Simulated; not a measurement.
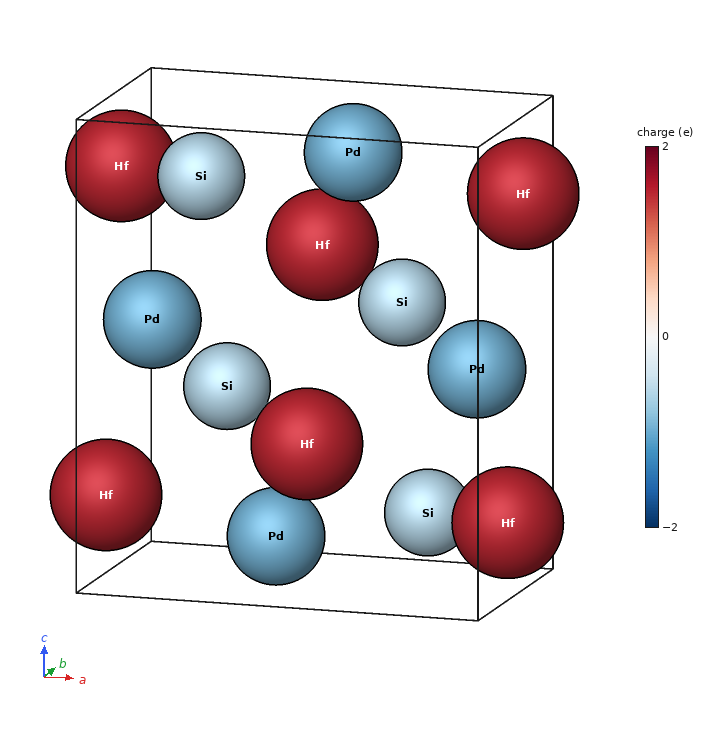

The figure gives a spheres-only picture of the atoms, viewed slightly off an axis. The simulation cell is drawn as a box. The atoms of this HfSiPd cell are coloured by their Bader charge.

Level of theory and settings: DFT, PAW plane waves, PBE, a kinetic-energy cutoff of 420 eV, Brillouin-zone sampling on a 5×9×5 mesh, Fermi-Dirac smearing of 0.1 eV, no spin polarisation.

> Which element is the most positive, and which the most negative?

Most positive: Hf; most negative: Pd. Charges: about Hf +1.5 e; Si -0.6 e; Pd -0.9 e.

Provenance: a structure as deposited in the Crystallography Open Database, scaled to 98.0 % of the listed volume; not relaxed. A calculation with the program used it as input.

At this level of theory the cell isn't at rest (compressed, at 7 GPa and force components up to 0.7 eV/Å), so its distances can differ from those at equilibrium, the more so the softer the solid.

The run behind this (12 atoms in its input) needed 4.2 min of wall time on one thread (processor not recorded). The program was a development build.
